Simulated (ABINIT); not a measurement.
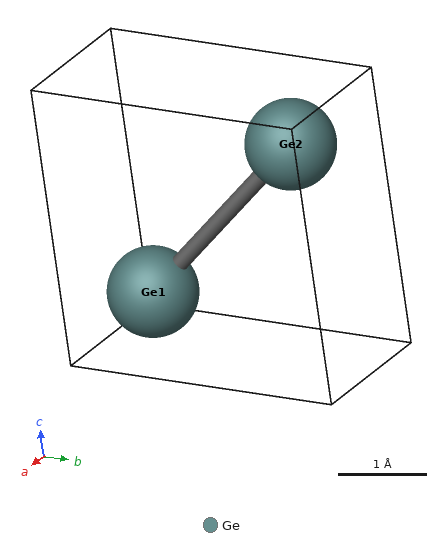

*The input geometry (ball-and-stick view of the reduced cell, seen slightly off an axis; atoms are numbered from 1 in the order of the input). An atom can appear more than once, as a periodic image.*

# Ge: single-point calculation

The run: single-point calculation of Ge (2 atoms in the cell). Method and program: Kohn-Sham DFT of a periodic cell, PBE, JTH PAW PBE v2.0, no spin polarisation (ABINIT 10.8.3).

The structure derives from a Materials Project entry.

Log:
```
.Version 10.8.3 of ABINIT
 Symmetries : space group P-1 (#  2); Bravais aP (primitive triclinic)
================================================================================
 Values of the parameters that define the memory need of the present run
     intxc =       0    ionmov =       0      iscf =      17    lmnmax =      18
     lnmax =       6     mgfft =      32  mpssoang =       3    mqgrid =    3001
     natom =       2  nloc_mem =       2    nspden =       1   nspinor =       1
    nsppol =       1      nsym =       2    n1xccc =       1    ntypat =       1
    occopt =       3   xclevel =       2
       mpw =        1284          nfft =       32768          nkpt =         666
 PAW method is used; the additional fine FFT grid is defined by:
   mgfftf=        48    nfftf =    110592
================================================================================
================================================================================

--------------------------------------------------------------------------------
------------- Echo of variables that govern the present computation ------------
--------------------------------------------------------------------------------
 -outvars: echo values of preprocessed input variables --------
            acell      1.0000000000E+00  1.0000000000E+00  1.0000000000E+00 Bohr
              amu      7.26100000E+01
          chkprim           0
      chksymtnons           0
             ecut      2.20000000E+01 Hartree
           enunit           1
                       outvar_i_n : Printing only first  50 k-points.
              ixc          11
                       outvar_i_n : Printing only first  50 k-points.
         kptrlatt       11    0    0      0   11    0      0    0   11
          kptrlen      5.97395983E+01
            natom           2
            nband          18
            ngfft          32      32      32
          ngfftdg          48      48      48
             nkpt         666
            nstep         100
             nsym           2
           ntypat           1
                       prtocc : prtvol=0, do not print more k-points.
           occopt           3
        pawecutdg      4.40000000E+01 Hartree
         pawxcdev           0
        prtebands           0
           prteig           0
           prtpot           1
         prtvclmb           1
           prtvha           1
            prtwf           0
            rprim     -4.7165636550E+00  5.0094050639E+00  2.7154362856E+00
                       4.7165636550E+00 -5.0094050639E+00  2.7154362856E+00
                       4.7165636550E+00  5.0094050639E+00 -2.7154362856E+00
          spgroup           2
           tolsym      1.00000000E-06
           tolvrs      1.00000000E-09
           tsmear      1.83747000E-03 Hartree
            typat      1  1
           useylm           1
                       outvars : Printing only first  50 k-points.
           xangst     -5.4457998425E-02  1.3267277711E+00  1.3838230685E-01
                       2.5130198586E+00  1.3275999050E+00  1.2763423068E+00
            xcart     -1.0291070239E-01  2.5071521310E+00  2.6150466061E-01
                       4.7489192817E+00  2.5088002253E+00  2.4119374028E+00
             xred      2.9839600000E-01  3.7242000000E-02  2.3933500000E-01
                       6.9452500000E-01  9.4754600000E-01  7.5383900000E-01
            znucl       32.00000

================================================================================

 chkinp: Checking input parameters for consistency.

================================================================================
== DATASET  1 ==================================================================

--- !DatasetInfo
iteration_state: {dtset: 1, }
dimensions: {natom: 2, nkpt: 666, mband: 18, nsppol: 1, nspinor: 1, nspden: 1, mpw: 1284, }
cutoff_energies: {ecut:  22.0, pawecutdg:  44.0, }
electrons: {nelect:   2.80000000E+01, charge:   0.00000000E+00, occopt:   3.00000000E+00, tsmear:   1.83747000E-03, }
meta: {optdriver: 0, ionmov: 0, optcell: 0, iscf: 17, paral_kgb: 0, }
...

 Exchange-correlation functional for the present dataset will be:
  GGA: Perdew-Burke-Ernzerhof functional - ixc=11
  J.P.Perdew, K.Burke, M.Ernzerhof, PRL 77, 3865 (1996)

 Real(R)+Recip(G) space primitive vectors, cartesian coordinates (Bohr,Bohr^-1):
 R(1)= -4.7165637  5.0094051  2.7154363  G(1)=  0.0000000  0.0998123  0.1841325
 R(2)=  4.7165637 -5.0094051  2.7154363  G(2)=  0.1060094  0.0000000  0.1841325
 R(3)=  4.7165637  5.0094051 -2.7154363  G(3)=  0.1060094  0.0998123  0.0000000
 Unit cell volume ucvol=  2.5663238E+02 bohr^3
 Angles (23,13,12)=  1.00767417E+02  9.47444139E+01  1.36925499E+02 degrees

 Coarse grid specifications (used for wave-functions):

 getcut: wavevector=  0.0000  0.0000  0.0000  ngfft=  32  32  32
         ecut(hartree)=     22.000   => boxcut(ratio)=   2.04988

 Fine grid specifications (used for densities):

 getcut: wavevector=  0.0000  0.0000  0.0000  ngfft=  48  48  48
         ecut(hartree)=     44.000   => boxcut(ratio)=   2.17425

--- Pseudopotential description ------------------------------------------------
- pspini: atom type   1  psp file is ./Ge.GGA_PBE-JTH.xml
 Pseudopotential format is: paw10
 basis_size (lnmax)=  6 (lmn_size= 18), orbitals=   0   0   1   1   2   2
 Spheres core radius: rc_sph= 2.30476891
 Shapefunction is SIN type: shapef(r)=[sin(pi*r/rshp)/(pi*r/rshp)]**2
 Radius for shape functions =  1.99988291
 Compensation charge density is not taken into account in XC energy/potential

   1.13473484E+03                                ecore*ucvol(ha*bohr**3)
--------------------------------------------------------------------------------

================================================================================

--- !BeginCycle
iteration_state: {dtset: 1, }
solver: {iscf: 17, nstep: 100, nline: 4, wfoptalg: 10, }
tolerances: {tolvrs: 1.00E-09, }
...

     iter   Etot(hartree)      deltaE(h)  residm     nres2
 ETOT  1  -190.10300034456    -1.901E+02 9.168E+00 3.200E+00
 ETOT  2  -191.14292836632    -1.040E+00 8.236E-01 5.602E-01
 ETOT  3  -191.14188211113     1.046E-03 4.438E-01 1.526E-01
 ETOT  4  -191.14162369248     2.584E-04 8.590E-02 2.665E-02
 ETOT  5  -191.14153254405     9.115E-05 1.108E-01 1.893E-03
 ETOT  6  -191.14153463206    -2.088E-06 1.871E-02 1.716E-04
 ETOT  7  -191.14153469553    -6.347E-08 1.816E-02 5.355E-06
 ETOT  8  -191.14153478498    -8.945E-08 8.500E-03 1.138E-06
 ETOT  9  -191.14153478554    -5.643E-10 2.956E-03 6.858E-08
 ETOT 10  -191.14153478554     5.315E-12 3.487E-03 9.386E-09
 ETOT 11  -191.14153478556    -2.049E-11 1.624E-03 1.661E-09
 ETOT 12  -191.14153478556     2.927E-12 2.057E-03 1.948E-10

 At SCF step   12       nres2   =  1.95E-10 < tolvrs=  1.00E-09 =>converged.

 Cartesian components of stress tensor (hartree/bohr^3)
  sigma(1 1)= -5.92441020E-05  sigma(3 2)=  8.08401996E-09
  sigma(2 2)= -1.41749998E-05  sigma(3 1)=  1.67706556E-05
  sigma(3 3)= -1.45884941E-05  sigma(2 1)=  5.34744758E-09

--- !ResultsGS
iteration_state: {dtset: 1, }
comment   : Summary of ground state results
lattice_vectors:
- [ -4.7165637,   5.0094051,   2.7154363, ]
- [  4.7165637,  -5.0094051,   2.7154363, ]
- [  4.7165637,   5.0094051,  -2.7154363, ]
lattice_lengths: [   7.39687,    7.39687,    7.39687, ]
lattice_angles: [100.767,  94.744, 136.925, ] # degrees, (23, 13, 12)
lattice_volume:   2.5663238E+02
convergence: {deltae:  2.927E-12, res2:  1.948E-10, residm:  2.057E-03, diffor: null, }
etotal    :  -1.91141535E+02
entropy   :   0.00000000E+00
fermie    :   3.27431030E-01
cartesian_stress_tensor: # hartree/bohr^3
- [ -5.92441020E-05,   5.34744758E-09,   1.67706556E-05, ]
- [  5.34744758E-09,  -1.41749998E-05,   8.08401996E-09, ]
- [  1.67706556E-05,   8.08401996E-09,  -1.45884941E-05, ]
pressure_GPa:   8.6309E-01
xred      :
- [  2.9840E-01,   3.7242E-02,   2.3934E-01, Ge]
- [  6.9452E-01,   9.4755E-01,   7.5384E-01, Ge]
cartesian_forces: # hartree/bohr
- [  3.12101446E-03,   6.83564807E-05,   9.65170723E-04, ]
- [ -3.12101446E-03,  -6.83564807E-05,  -9.65170723E-04, ]
force_length_stats: {min:   3.26756153E-03, max:   3.26756153E-03, mean:   3.26756153E-03, }
...

 Integrated electronic density in atomic spheres:
 ------------------------------------------------
 Atom  Sphere_radius  Integrated_density
    1        2.30477         12.22423224
    2        2.30477         12.21971166

================================================================================

 ----iterations are completed or convergence reached----

 Mean square residual over all n,k,spin=   16.845E-07; max=  20.570E-04
 reduced coordinates (array xred) for    2 atoms
       0.298396000000      0.037242000000      0.239335000000
       0.694525000000      0.947546000000      0.753839000000
 rms dE/dt=  1.3928E-02; max dE/dt=  1.6999E-02; dE/dt below (all hartree)
    1       0.011757178443     -0.016998897651     -0.012442029044
    2      -0.011757178443      0.016998897651      0.012442029044

 cartesian coordinates (angstrom) at end:
    1     -0.05445799842504     1.32672777110591     0.13838230684699
    2      2.51301985857449     1.32759990503232     1.27634230683688

 cartesian forces (hartree/bohr) at end:
    1      0.00312101445551     0.00006835648069     0.00096517072324
    2     -0.00312101445551    -0.00006835648069    -0.00096517072324
 frms,max,avg= 1.8865275E-03 3.1210145E-03   0.000E+00  0.000E+00  0.000E+00 h/b

 cartesian forces (eV/Angstrom) at end:
    1      0.16048901603452     0.00351503156499     0.04963107409011
    2     -0.16048901603452    -0.00351503156499    -0.04963107409011
 frms,max,avg= 9.7009146E-02 1.6048902E-01   0.000E+00  0.000E+00  0.000E+00 e/A
 length scales=  1.000000000000  1.000000000000  1.000000000000 bohr
              =  0.529177210544  0.529177210544  0.529177210544 angstroms
 Fermi (or HOMO) energy (eV) =   8.90985   Average Vxc (eV)= -10.40608
 Eigenvalues (   eV  ) for nkpt= 666  k points:
 kpt#   1, nband= 18, wtk=  0.00075, kpt=  0.0000  0.0000  0.0000 (reduced coord)
 -15.87101  -15.79680  -15.78907  -15.78663  -15.75944  -15.72096  -15.65359  -15.64721
 -15.62560  -15.55362   -4.24120    5.05567    6.54535    6.94791   12.33828   15.91779
  15.99904   16.78993
 prteigrs : prtvol=0 or 1, do not print more k-points.

--- !EnergyTerms
iteration_state     : {dtset: 1, }
comment             : Components of total free energy in Hartree
kinetic             :  1.29714743892657E+01
hartree             :  3.50306847071197E+01
xc                  : -4.60300284093541E+00
Ewald energy        : -1.11080910174245E+02
psp_core            :  4.42163543083558E+00
local_psp           : -1.23318293672275E+02
PAW spherical_terms : -4.56288732040291E+00
internal            : -1.91141299480637E+02
'-kT*entropy'       : -2.36800913637578E-04
total_energy        : -1.91141536281551E+02
total_energy_eV     : -5.20122617140748E+03
...

--- !EnergyTermsDC
iteration_state     : {dtset: 1, }
comment             : '"Double-counting" decomposition of free energy'
band_energy         : -1.05156422462165E+01
Ewald energy        : -1.11080910174245E+02
psp_core            :  4.42163543083558E+00
xc_dc               : -3.38329946634004E+01
PAW spherical_terms : -4.01333863316149E+01
internal            : -1.91141297984642E+02
'-kT*entropy'       : -2.36800913637578E-04
total_energy_dc     : -1.91141534785555E+02
total_energy_dc_eV  : -5.20122613069936E+03
...

--- !EnergyTermsWithPAWCore
iteration_state     : {dtset: 1, }
comment             : 'Components of total free energy, including PAW core contributions'
Total energy        : -4.19797802446366E+03
Total energy DC     : -4.19797802296767E+03
Total energy (eV)   : -1.14232801475821E+05
Total energy DC (eV): -1.14232801435113E+05
...

 Cartesian components of stress tensor (hartree/bohr^3)
  sigma(1 1)= -5.92441020E-05  sigma(3 2)=  8.08401996E-09
  sigma(2 2)= -1.41749998E-05  sigma(3 1)=  1.67706556E-05
  sigma(3 3)= -1.45884941E-05  sigma(2 1)=  5.34744758E-09

-Cartesian components of stress tensor (GPa)         [Pressure=  8.6309E-01 GPa]
- sigma(1 1)= -1.74302166E+00  sigma(3 2)=  2.37840079E-04
- sigma(2 2)= -4.17042892E-01  sigma(3 1)=  4.93409723E-01
- sigma(3 3)= -4.29208315E-01  sigma(2 1)=  1.57327339E-04

== END DATASET(S) ==============================================================
================================================================================

 -outvars: echo values of variables after computation  --------
            acell      1.0000000000E+00  1.0000000000E+00  1.0000000000E+00 Bohr
           etotal     -1.9114153479E+02
            fcart      3.1210144555E-03  6.8356480692E-05  9.6517072324E-04
                      -3.1210144555E-03 -6.8356480692E-05 -9.6517072324E-04
            rprim     -4.7165636550E+00  5.0094050639E+00  2.7154362856E+00
                       4.7165636550E+00 -5.0094050639E+00  2.7154362856E+00
                       4.7165636550E+00  5.0094050639E+00 -2.7154362856E+00
           strten     -5.9244101985E-05 -1.4174999781E-05 -1.4588494092E-05
                       8.0840199643E-09  1.6770655619E-05  5.3474475755E-09
           xangst     -5.4457998425E-02  1.3267277711E+00  1.3838230685E-01
                       2.5130198586E+00  1.3275999050E+00  1.2763423068E+00
             xred      2.9839600000E-01  3.7242000000E-02  2.3933500000E-01
                       6.9452500000E-01  9.4754600000E-01  7.5383900000E-01
 Calculation completed.
```

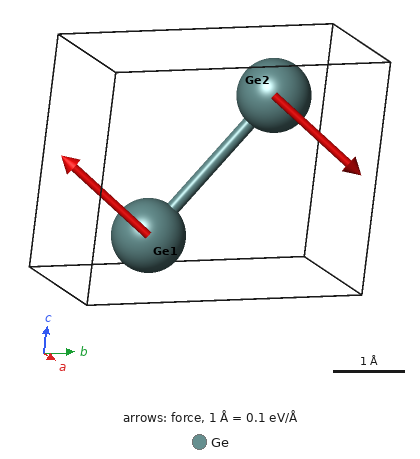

*Forces on the atoms as red arrows (ball-and-stick view of the reduced cell, seen slightly off an axis; atoms are numbered from 1 in the order of the input).*

The largest act on Ge1, Ge2 (0.17 eV/Å). The geometry is not a stationary point of this energy.

The run was set up as follows.

The input:
```
pp_dirpath "./"
pseudos "Ge.GGA_PBE-JTH.xml"

acell 3*1.0
rprim
    -4.7165636550     5.0094050639     2.7154362856
     4.7165636550    -5.0094050639     2.7154362856
     4.7165636550     5.0094050639    -2.7154362856
ntypat 1
znucl 32
natom 2
typat 1 1
xred
     0.2983960000     0.0372420000     0.2393350000
     0.6945250000     0.9475460000     0.7538390000
chkprim 0
chksymtnons 0
tolsym 1.0e-6

ecut 22.0
pawecutdg 44.0
pawxcdev 0

kptopt 1
ngkpt 11 11 11
nshiftk 1
shiftk 0.0 0.0 0.0

ixc 11

nband 18
occopt 3
tsmear 0.00183747

nstep 100
tolvrs 1.0e-9

iomode 3
prtwf 0
prteig 0
prtebands 0
enunit 1
prtden 1
prtvha 1
prtvclmb 1
prtpot 1
```

Run as:
```bash
abinit run.abi > log 2>&1
```

Results in brief:

- outcome: converged
- space group (tolerance 0.01 Å): C2/m (12)
- electrons treated: 28
- free energy: −5201.2261 eV
- gap on the k-point mesh: none (metallic)
- pressure: 0.86 GPa
- largest force (length of the vector): 0.168 eV/Å
- hardware: 1 thread of Arm Neoverse V1, 24 GiB of memory available, shared host
- wall time: 9.6 min
- peak memory: 0.59 GiB
